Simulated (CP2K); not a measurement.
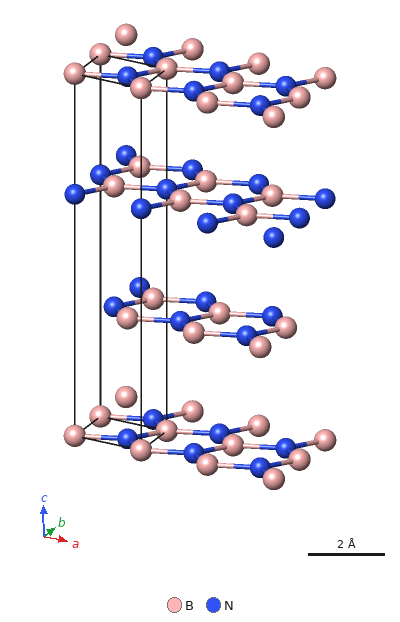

Figure 1. The structure (ball-and-stick view of the cell 3 times as large as that of the calculation, set on its symmetry axes, repeated 3 × 2 × 1, seen slightly off an axis). An atom can appear more than once, as a periodic image. Near neighbours in the periodic cell (some may lie outside the picture): B has 3 N at 1.44 Å; N has 3 B at 1.44 Å.

**Single-point calculation, with input and output: BN**

System: BN (R3m, 2 atoms in the cell).
Method: with the settings of its input (CP2K 2026.2).

The structure derives from a Materials Project entry. Some settings of this run were made unusual or wrong on purpose. The geometry comes from this level: r2scan-rvv10.

Log:
```
mrnjti

 CP2K| version string:                                       CP2K version 2026.2
 CP2K|            -lib tblite libvori libbqb
 CP2K| Input file name                                                   run.inp

 GLOBAL| Force Environment number                                              1
 GLOBAL| Cholesky decomposition library                                ScaLAPACK
 GLOBAL| Direct generalized diagonalization requested                          F
 GLOBAL| Matrix multiplication library                                 ScaLAPACK

 GENERATE|  Preliminary Number of Bonds generated:                             0
 GENERATE|  Achieved consistency in connectivity generation.

 *******************************************************************************
 *******************************************************************************
 **                                                                           **
 **     #####                         ##              ##                      **
 **    ##   ##            ##          ##              ##                      **
 **   ##     ##                       ##            ######                    **
 **   ##     ##  ##   ##  ##   #####  ##  ##   ####   ##    #####    #####    **
 **   ##     ##  ##   ##  ##  ##      ## ##   ##      ##   ##   ##  ##   ##   **
 **   ##  ## ##  ##   ##  ##  ##      ####     ###    ##   ######   ######    **
 **    ##  ###   ##   ##  ##  ##      ## ##      ##   ##   ##       ##        **
 **     #######   #####   ##   #####  ##  ##  ####    ##    #####   ##        **
 **           ##                                                    ##        **
 **                                                                           **
 **                                                ... make the atoms dance   **
 **                                                                           **
 **                      J. Chem. Phys. 152, 194103 (2020)                    **
 **                                                                           **
 *******************************************************************************

 *** available. The full set of unoccupied MOs will be used. Use           ***
 *** 'ADDED_MOS -1' to always use all available MOs and to get rid of this ***
 *** warning.                                                              ***

 TOTAL NUMBERS AND MAXIMUM NUMBERS

  Total number of            - Atomic kinds:                                   2
                             - Atoms:                                          2
                             - Shell sets:                                     2
                             - Shells:                                         4
                             - Primitive Cartesian functions:                  9
                             - Cartesian basis functions:                      8
                             - Spherical basis functions:                      8

  Maximum angular momentum of- Orbital basis functions:                        1
                             - Local part of the GTH pseudopotential:          2
                             - Non-local part of the GTH pseudopotential:      0

 SCF PARAMETERS         Density guess:                                    ATOMIC
                        --------------------------------------------------------
                        max_scf:                                              80
                        max_scf_history:                                       0
                        max_diis:                                              4
                        --------------------------------------------------------
                        eps_scf:                                        1.00E-06
                        eps_scf_history:                                0.00E+00
                        eps_diis:                                       1.00E-01
                        eps_eigval:                                     1.00E-05
                        --------------------------------------------------------
                        level_shift [a.u.]:                             0.000000
                        added MOs                                         4    0
                        --------------------------------------------------------
                        Mixing method:                            BROYDEN_MIXING
                                                charge density mixing in g-space
                        --------------------------------------------------------
                        Smear method:                                FERMI_DIRAC
                        Electronic temperature [K]:                        232.0
                        Electronic temperature [a.u.]:                  7.35E-04
                        Accuracy threshold:                             1.00E-10
                        --------------------------------------------------------
                        No outer SCF

 Extrapolation method: initial_guess

 Number of electrons:                                                          8
 Number of occupied orbitals:                                                  4
 Number of molecular orbitals:                                                 8

 Number of orbital functions:                                                  8
 Number of independent orbital functions:                                      8

 SCF WAVEFUNCTION OPTIMIZATION

  ------------------------------------------------------------------------------
     1 NoMix/Diag. 0.15E+01    0.3     1.61895639       -12.7493720865 -1.27E+01
     2 Broy./Diag. 0.15E+01    0.4     0.43614168       -12.9641835847 -2.15E-01
     3 Broy./Diag. 0.15E+01    0.4     0.34401522       -13.4659879054 -5.02E-01
     4 Broy./Diag. 0.15E+01    0.4     0.02212791       -12.7637677763  7.02E-01
     5 Broy./Diag. 0.15E+01    0.4     0.00128560       -12.8147022856 -5.09E-02
     6 Broy./Diag. 0.15E+01    0.4     0.00033906       -12.8198022487 -5.10E-03
     7 Broy./Diag. 0.15E+01    0.4     0.00003027       -12.8205653788 -7.63E-04
     8 Broy./Diag. 0.15E+01    0.4     0.00000745       -12.8206381730 -7.28E-05
     9 Broy./Diag. 0.15E+01    0.4     0.00000068       -12.8206569604 -1.88E-05

  *** SCF run converged in     9 steps ***

  Electronic density on regular grids:         -7.9999999976        0.0000000024
  Core density on regular grids:                7.9999999992       -0.0000000008
  Total charge density on r-space grids:        0.0000000016
  Total charge density g-space grids:           0.0000000016

  Overlap energy of the core charge distribution:               0.00000115939114
  Self energy of the core charge distribution:                -30.91005782344042
  Core Hamiltonian energy:                                      9.70281379428595
  Hartree energy:                                              12.07728448782868
  Exchange-correlation energy:                                 -3.69069857851122
  Electronic entropic energy:                                  -0.00000000000000
  Fermi energy:                                                 0.26366120505625

  Total energy:                                               -12.82065696044587
  Total energy (extrapolated to T->0):                        -12.82065696044587

 KPOINTS| Band Structure Calculation
 KPOINTS| Number of k-point sets                                              11
 KPOINTS| Number of added MOs/bands                                            6
 KPOINTS| Number of k-points in set    1                                       1
 KPOINTS| In units of b-vector [2pi/Bohr]
 KPOINTS| Special point     1 not specifi     0.000000     0.000000     0.000000
 KPOINTS| Time for k-point line                                            0.002
 KPOINTS| Number of k-points in set    2                                       1
 KPOINTS| In units of b-vector [2pi/Bohr]
 KPOINTS| Special point     1 not specifi    -0.500000    -0.500000    -0.500000
 KPOINTS| Time for k-point line                                            0.002
 KPOINTS| Number of k-points in set    3                                       1
 KPOINTS| In units of b-vector [2pi/Bohr]
 KPOINTS| Special point     1 not specifi    -0.500000    -0.199479    -0.800521
 KPOINTS| Time for k-point line                                            0.002
 KPOINTS| Number of k-points in set    4                                       1
 KPOINTS| In units of b-vector [2pi/Bohr]
 KPOINTS| Special point     1 not specifi    -0.199479     0.199479    -0.500000
 KPOINTS| Time for k-point line                                            0.002
 KPOINTS| Number of k-points in set    5                                       1
 KPOINTS| In units of b-vector [2pi/Bohr]
 KPOINTS| Special point     1 not specifi     0.000000     0.000000    -0.500000
 KPOINTS| Time for k-point line                                            0.002
 KPOINTS| Number of k-points in set    6                                       1
 KPOINTS| In units of b-vector [2pi/Bohr]
 KPOINTS| Special point     1 not specifi     0.000000     0.349740    -0.349740
 KPOINTS| Time for k-point line                                            0.002
 KPOINTS| Number of k-points in set    7                                       1
 KPOINTS| In units of b-vector [2pi/Bohr]
 KPOINTS| Special point     1 not specifi    -0.349740     0.000000    -0.650260
 KPOINTS| Time for k-point line                                            0.002
 KPOINTS| Number of k-points in set    8                                       1
 KPOINTS| In units of b-vector [2pi/Bohr]
 KPOINTS| Special point     1 not specifi    -0.500000     0.000000    -0.500000
 KPOINTS| Time for k-point line                                            0.002
 KPOINTS| Number of k-points in set    9                                       1
 KPOINTS| In units of b-vector [2pi/Bohr]
 KPOINTS| Special point     1 not specifi    -0.010417     0.294271    -0.322917
 KPOINTS| Time for k-point line                                            0.002
 KPOINTS| Number of k-points in set   10                                       1
 KPOINTS| In units of b-vector [2pi/Bohr]
 KPOINTS| Special point     1 not specifi     0.000000     0.500000     0.500000
 KPOINTS| Time for k-point line                                            0.002
 KPOINTS| Number of k-points in set   11                                       1
 KPOINTS| In units of b-vector [2pi/Bohr]
 KPOINTS| Special point     1 not specifi    -0.159583     0.159583    -0.500000
 KPOINTS| Time for k-point line                                            0.002

 ENERGY| Total FORCE_EVAL ( QS ) energy [hartree]            -12.820656796201046

 FORCES| Atomic forces [hartree/bohr]
 FORCES|   Atom     x               y               z               |f|
 FORCES|      1  1.20511147E-04  4.51585953E-05  2.82610584E-05   1.31760855E-04
 FORCES|      2  3.50947341E-05  1.32152216E-05  8.60970110E-06   3.84760887E-05
 FORCES| Sum     1.55605882E-04  5.83738169E-05  3.68707595E-05
 FORCES| Total atomic force                                       1.70235560E-04

 STRESS| Analytical stress tensor [bar]
 STRESS|                        x                   y                   z
 STRESS|      x        7.77717857893E+04  -7.69673522835E+04  -4.86157714979E+04
 STRESS|      y       -7.69673522835E+04   2.54075970083E+05  -1.82377495503E+04
 STRESS|      z       -4.86157714979E+04  -1.82377495503E+04   2.71437839006E+05
 STRESS| 1/3 Trace                                             2.01095198293E+05
 STRESS| Determinant                                           2.99274546338E+15

 STRESS| Eigenvectors and eigenvalues of the analytical stress tensor [bar]
 STRESS|                        1                   2                   3
 STRESS| Eigenvalues   3.73802479528E+04   2.82948467763E+05   2.82956879162E+05
 STRESS|      x           0.914067356724     -0.364814725986     -0.177175289125
 STRESS|      y           0.342892026015      0.928465411693     -0.142748162105
 STRESS|      z           0.216577759402      0.069729441365      0.973771985189
```

This output came from the following input.

Input:
```
&GLOBAL
 PROJECT run
 RUN_TYPE ENERGY_FORCE
 PRINT_LEVEL LOW
&END GLOBAL
&FORCE_EVAL
 METHOD QS
 STRESS_TENSOR ANALYTICAL
 &DFT
  BASIS_SET_FILE_NAME BASIS_MOLOPT
  POTENTIAL_FILE_NAME GTH_POTENTIALS
  &QS
   EXTRAPOLATION USE_GUESS
  &END QS
  &MGRID
   CUTOFF 500
   REL_CUTOFF 50
  &END MGRID
  &XC
   &XC_FUNCTIONAL PBE
   &END XC_FUNCTIONAL
  &END XC
  &KPOINTS
   SCHEME MONKHORST-PACK 5 5 5
   SYMMETRY F
   FULL_GRID F
  &END KPOINTS
  &SCF
   ADDED_MOS 8
   EPS_SCF 1e-6
   MAX_SCF 80
   &DIAGONALIZATION
   &END DIAGONALIZATION
   &MIXING
    METHOD BROYDEN_MIXING
    ALPHA 1.5
   &END MIXING
   &SMEAR
    METHOD FERMI_DIRAC
    ELECTRONIC_TEMPERATURE [K] 232
   &END SMEAR
   &PRINT
    &ITERATION_INFO
    &END ITERATION_INFO
   &END PRINT
  &END SCF
  &PRINT
   &BAND_STRUCTURE
    FILE_NAME bands.bs
    ADDED_MOS 6
    &KPOINT_SET
     UNITS B_VECTOR
     SPECIAL_POINT 0.00000000 0.00000000 0.00000000
     NPOINTS 0
    &END KPOINT_SET
    &KPOINT_SET
     UNITS B_VECTOR
     SPECIAL_POINT -0.50000000 -0.50000000 -0.50000000
     NPOINTS 0
    &END KPOINT_SET
    &KPOINT_SET
     UNITS B_VECTOR
     SPECIAL_POINT -0.50000000 -0.19947902 -0.80052098
     NPOINTS 0
    &END KPOINT_SET
    &KPOINT_SET
     UNITS B_VECTOR
     SPECIAL_POINT -0.19947902 0.19947902 -0.50000000
     NPOINTS 0
    &END KPOINT_SET
    &KPOINT_SET
     UNITS B_VECTOR
     SPECIAL_POINT 0.00000000 0.00000000 -0.50000000
     NPOINTS 0
    &END KPOINT_SET
    &KPOINT_SET
     UNITS B_VECTOR
     SPECIAL_POINT 0.00000000 0.34973951 -0.34973951
     NPOINTS 0
    &END KPOINT_SET
    &KPOINT_SET
     UNITS B_VECTOR
     SPECIAL_POINT -0.34973951 0.00000000 -0.65026049
     NPOINTS 0
    &END KPOINT_SET
    &KPOINT_SET
     UNITS B_VECTOR
     SPECIAL_POINT -0.50000000 0.00000000 -0.50000000
     NPOINTS 0
    &END KPOINT_SET
    &KPOINT_SET
     UNITS B_VECTOR
     SPECIAL_POINT -0.01041700 0.29427100 -0.32291700
     NPOINTS 0
    &END KPOINT_SET
    &KPOINT_SET
     UNITS B_VECTOR
     SPECIAL_POINT 0.00000000 0.50000000 0.50000000
     NPOINTS 0
    &END KPOINT_SET
    &KPOINT_SET
     UNITS B_VECTOR
     SPECIAL_POINT -0.15958322 0.15958322 -0.50000000
     NPOINTS 0
    &END KPOINT_SET
   &END BAND_STRUCTURE
  &END PRINT
 &END DFT
 &SUBSYS
  &CELL
   A 3.55920016 0.00000000 0.00000000
   B 2.68101955 2.34094852 0.00000000
   C 2.68101955 1.00575445 2.11388220
  &END CELL
  &COORD
   SCALED
   B 0.99968808 0.99968808 0.99968808
   N 0.33274492 0.33274492 0.33274492
  &END COORD
  &KIND B
   BASIS_SET SZV-MOLOPT-SR-GTH
   POTENTIAL GTH-PBE
  &END KIND
  &KIND N
   BASIS_SET SZV-MOLOPT-SR-GTH
   POTENTIAL GTH-PBE
  &END KIND
 &END SUBSYS
 &PRINT
  &STRESS_TENSOR
  &END STRESS_TENSOR
  &FORCES
  &END FORCES
 &END PRINT
&END FORCE_EVAL
```

Launched with:
```bash
cp2k.psmp -i run.inp
```

What the run reported:

```csv
quantity,value
outcome,converged
space group (tolerance 0.01 Å),R3m (160)
electrons treated,8
free energy,−348.8678 eV
band gap,4.58 eV
pressure,20.11 GPa
largest force (length of the vector),0.007 eV/Å
hardware,"2 threads of Arm Neoverse V1, 24 GiB of memory available, shared host"
wall time,4.6 s (CPU time 8.2 s)
peak memory,0.2 GiB
```

Some settings of this run were drawn to be unusual or wrong. It converged; results that depend on the unusual settings are not reference values.
